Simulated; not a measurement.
Crystal: WS₂, the geometry relaxed with DFT PBE+D3(BJ), scalar-relativistic, plane waves, PAW; the starting structure was generated, so it need not be a known form of this composition.

```
W S
1.0
     3.18754    0.00000    0.00000
    -1.59377    2.76049    0.00000
     0.00000    0.00000    5.88457
W S
1 2
Direct
  0.00000 0.00000 0.00000
  0.66667 0.33333 0.73292
  0.33333 0.66667 0.26708
```

Question: What does its first Brillouin zone look like, and which path through it is standard?

Answer: It has a primitive hexagonal lattice (hP; extended symbol hP2). The zone is a hexagonal prism in its combinatorial type: 8 faces (6 with 4 edges, 2 with 6 edges), 18 edges, 12 vertices. Path: Γ–M–K–Γ–A–L–H–A | L–M | H–K.

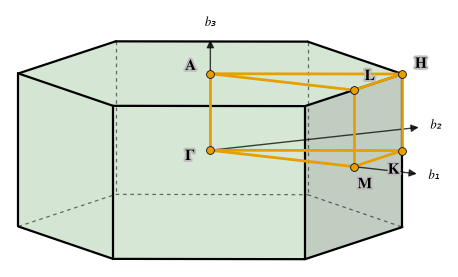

Labels and path follow the convention of Hinuma et al. (2017), as computed by seekpath; the arrows show the directions of the reciprocal primitive vectors b₁, b₂, b₃, in which coordinates are given; lengths include the factor 2π.

```
point   k₁   k₂   k₃  length of k (1/Å)
    Γ    0    0    0              0.000
    A    0    0  1/2              0.534
    K  1/3  1/3    0              1.314
    H  1/3  1/3  1/2              1.418
    M  1/2    0    0              1.138
    L  1/2    0  1/2              1.257
```

Timing: the PBE+D3(BJ) cell relaxation behind this (3 atoms in its input) took 65 s of wall time on one thread of Arm Neoverse V2, with a peak memory of 0.56 GiB. The command was `dft run input.yaml --threads 1 --pin off --max-ram 2048MiB --backend cpu --events-out ev --progress --plain --runs-dir out`. The host was shared with other jobs. The program was a development build.
